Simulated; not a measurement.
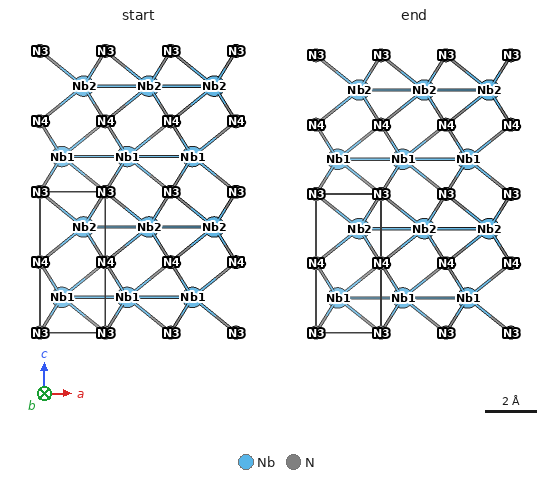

The structure of solid NbN (set up in P6_3/mmc) (coarse preliminary run) before (left) and after (right) a relaxation, at one scale.

Style: ball-and-stick. Shown: the cell of the calculation, repeated 3 × 1 × 2 with one cell outlined, along the b axis.

Level of theory: DFT LDA, scalar-relativistic, plane waves, PAW. Set-up: plane-wave cutoff 420 eV; k-point mesh 6 × 6 × 4; occupations gaussian; smearing width 0.1 eV; no spin polarisation; cell and atoms relaxed; force threshold 0.05 eV/Å; at most 80 steps.

> Summarise the run.

The atoms keep their places relative to the cell (all moves are under 0.005 Å). Cell: a = b 2.967 → 2.950 Å (−0.6 %), c 5.538 → 5.451 Å (−1.6 %). Volume −2.7 %. Among the contacts that change: Nb1–Nb2 3.256 → 3.214 Å, Nb1–N3 2.203 → 2.181 Å, Nb1–Nb1 2.967 → 2.950 Å. The space group stays P6_3/mmc (No. 194). Over 2 accepted moves (3 points after the start) the energy falls by 9.7 meV per atom. All forces vanish by symmetry, so only the cell relaxes. The pressure goes from −9.39 to −0.31 GPa. The SCF was repeated once at an unchanged geometry on a basis and grid sized afresh for the cell, which shifted the energy by 0.8 meV per atom at most. The run took 12 s on 1 thread of Intel(R) Xeon(R) Processor @ 2.50GHz (Skylake/Cascade Lake) (shared host), peak memory 0.33 GiB.
